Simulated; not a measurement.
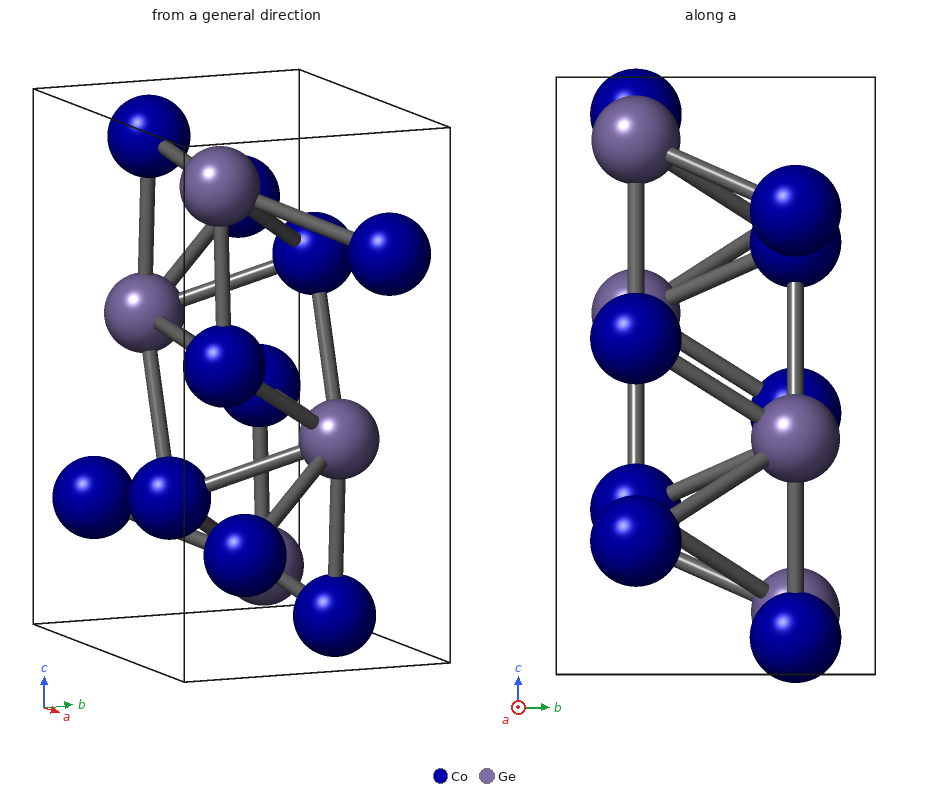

The figure gives a ball-and-stick picture of the atoms, viewed from a general direction and along the a axis. Thin lines show the conventional unit cell, with boundary atoms drawn in all their periodic places. A few atoms beyond the faces are included.

Cell parameters: a = 4.988 Å, b = 3.816 Å, c = 7.144 Å, α = 90.00°, β = 90.00°, γ = 90.00°.

Contacts drawn as bonds: Co–Ge up to 2.99 Å (cut-off distances).

The composition is Co2Ge.

What is the Hermann-Mauguin symbol of the space group?

Answer. Pnma (No. 62), with Co on 4c, Co on 4c and Ge on 4c.

Is the bonded network molecular, chain-like, layered or three-dimensional?

Answer. The bonds build a three-dimensional framework.

Origin of the cell: a structure listed in the Materials Project. Earlier steps of the study, as a rule a relaxation of our own, may have changed the cell and positions, so they can lie some per cent off the listed ones. It was set up as input for a calculation with the program.
